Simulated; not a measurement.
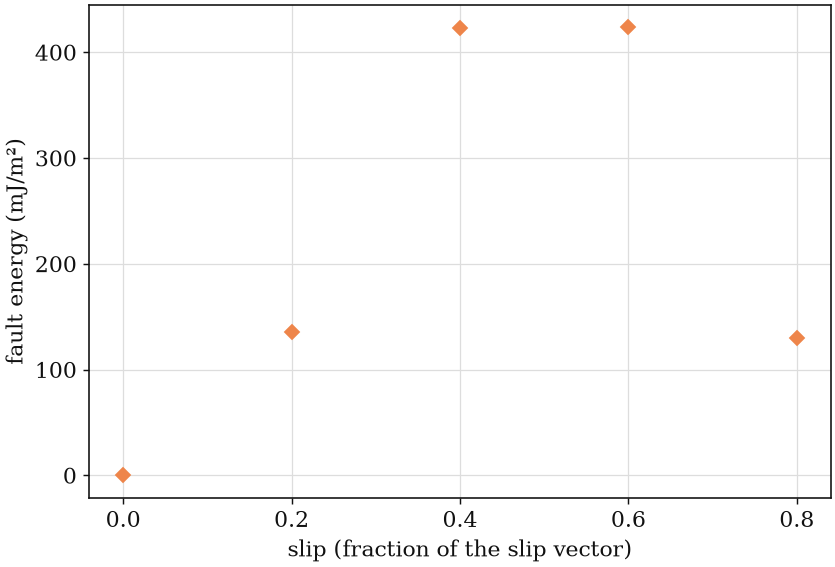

Plotted: fault energy against slip.

Calculation: rigid slide of a crystal across a plane by tilting cell vector c, one fault a cell, unrelaxed, by plane-wave density functional theory with PAW datasets, free energies less that of the undisturbed cell; scalar-relativistic. Level: PBEsol, no spin polarisation.

Question: For which of these solids was it computed?
A. Hf₂S, P6_3/mmc (No. 194), 18.9 Å³/atom
B. Au, Cmcm (No. 63), 17.0 Å³/atom
C. TiAl₃, I4/mmm (No. 139), 15.6 Å³/atom

Answer: B, Au: fault energy from 0.0 mJ/m² to 423.9 mJ/m². The others give: Hf₂S, fault energy from 0.0 mJ/m² to 13383.5 mJ/m²; TiAl₃, fault energy from 0.0 mJ/m² to 1690.6 mJ/m².

For Hf₂S, limits of the calculation: atoms far too close at some points of the scan.

Run times: 17 of the runs behind this (PBEsol single point; inputs of 4 to 16 atoms) needed 10 s to 2.6 min of wall time each (median 47 s), on 2 threads of various AMD EPYC and Intel Xeon processors. The hosts were shared, so the times are rough. The program was a development build.
